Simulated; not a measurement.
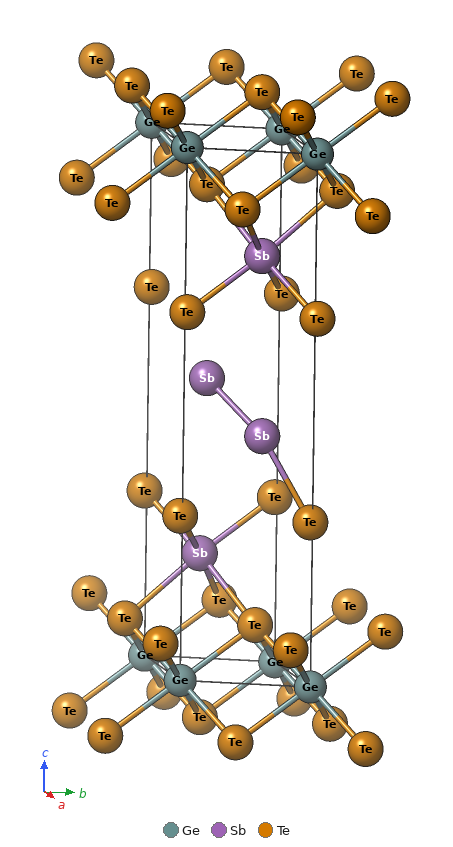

An orthographic ball-and-stick view of the structure, slightly off an axis. Thin lines show the unit cell, with boundary atoms drawn in all their periodic places. Some atoms of the next cells are drawn as well.

GeSb₄Te₄, a = 4.33 Å, b = 4.33 Å, c = 17.67 Å, α = 88.60°, β = 87.19°, γ = 60.00°.

Method: DFT PBE, scalar-relativistic, plane waves, PAW; an energy cutoff of 420 eV, k-points on a 9×9×2 grid, Gaussian smearing of 0.03 eV, no spin polarisation.

> Is it conducting or gapped at this level?

A semiconductor at this level, with a gap of 0.11 eV on the k-mesh (the true edges may lie between mesh points, so the gap can be somewhat smaller).

> What pressure does the calculation give for this cell?

The computed pressure is 0.3 GPa (compressed: it would expand). The stress isn't hydrostatic: its largest component is 0.8 GPa in size.

Origin of the cell: a structure listed in the Materials Project. The cell was then strained or its atoms displaced on purpose. It went into a calculation with the program.

Cost: the PBE single point behind this (9 atoms in its input) needed 33 s of wall time on 2 threads of AMD EPYC 9R45 (Zen 5), with a peak memory of 1.6 GiB. Command: `dft run input.yaml --threads 2 --pin off --max-ram 5120MiB --backend cpu --events-out ev --progress --plain --runs-dir out`. The host was shared, and the program was a development build.
